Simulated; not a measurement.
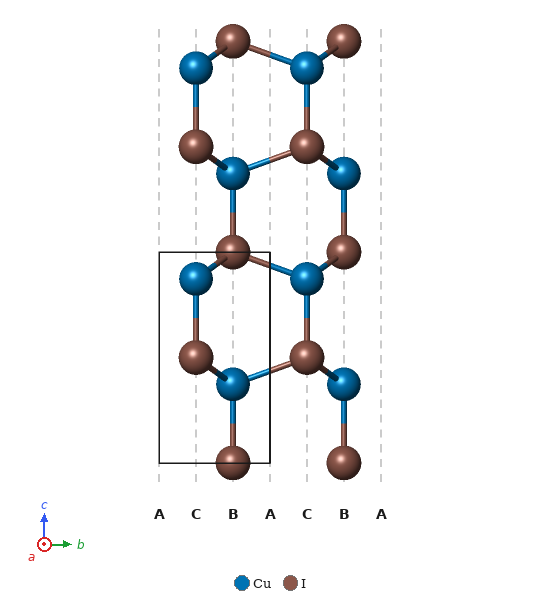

Projection along an edge of the hexagonal mesh, stacking direction c upwards. The dashed lines mark the three columns A (0, 0), B (1/3, 2/3) and C (2/3, 1/3). The sequence starts with the first layer at or above the cell's origin.

CuI: coordinates from a relaxation with DFT, PBE, plane waves, PAW.

**List the layers of one repeat.**

I(B) – Cu(B) – I(C) – Cu(C) (four layers in 7.06 Å).

**How are the I layers alone stacked?**

I layers alone: BC, the hexagonal close-packed type.

**Which positions between or in the I layers do the other atoms fill?**

Cu: two tetrahedral sites, counted in one hexagonal cell.

**What short polytype symbol fits?**

Polytype symbol 2H, the symbol of a tetrahedral polytype (number of double layers in the repeat and lattice).

The PBE relaxation behind this (4 atoms in its input) needed 17 s of wall time on 2 threads of AMD EPYC 7R13 (Zen 3), with a peak memory of 0.45 GiB. The host was shared with other jobs. The program was a development build.
